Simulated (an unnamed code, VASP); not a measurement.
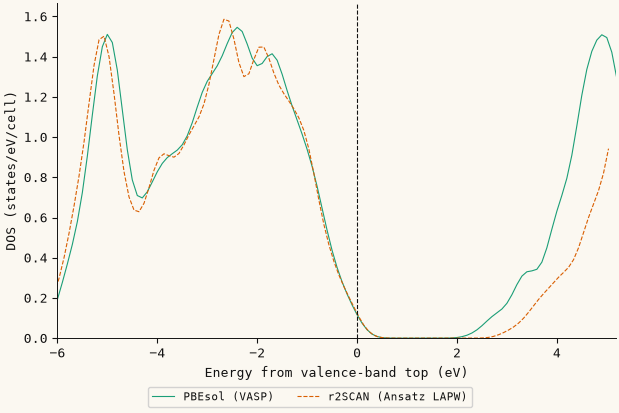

Total densities of states of zincblende BeSe, space group F-43m, 2 atoms in the primitive cell (cubic a = 5.070 Å), by two methods on the same cell. The DOS curves are built from the levels of the k mesh with Gaussians 0.55 eV wide, which also blur the band edges; ripples of that width can come from the mesh. Each is counted from its own valence-band top.

How do the methods compare?

PBEsol (VASP) gives a gap of 2.37 eV and r2SCAN (unnamed-code LAPW) gives a gap of 3.00 eV. No single filled peak stands out in both curves.

Settings. PBEsol (VASP): VASP PAW PBE potentials, release 64 (Se, Be), no spin polarisation, no spin-orbit coupling, 10×10×10 k mesh, 520 eV cutoff, Gaussian smearing of 0.02 eV (VASP). r2SCAN (unnamed-code LAPW): all-electron LAPW, no spin polarisation, no spin-orbit coupling, 9×9×9 k mesh, Fermi-Dirac smearing of 0.05 eV (unnamed code).

Gaps are the smallest over all k points computed. The two runs differ in program as well. The cell is at 5 GPa in r2SCAN (unnamed-code LAPW) and 3 GPa in PBEsol (VASP). Spin-orbit coupling is left out, which matters for Se. LDA, GGA and most meta-GGA functionals understate gaps. r2SCAN (unnamed-code LAPW): the mesh misses the band edges, which the band path finds closer together. PBEsol (VASP): the PAW data sets were made with another functional.

How long it took:

- unnamed code: 11 s of wall time on 1 thread of an Arm Neoverse V2, started by `dft run input.yaml --threads 1 --pin off --max-ram 3072MiB --backend cpu --events-out ev --progress --plain --runs-dir out`.

Each run was timed once on a host shared with other jobs, which can slow it. A run may also have computed things that aren't shown. The unnamed code was a development build.
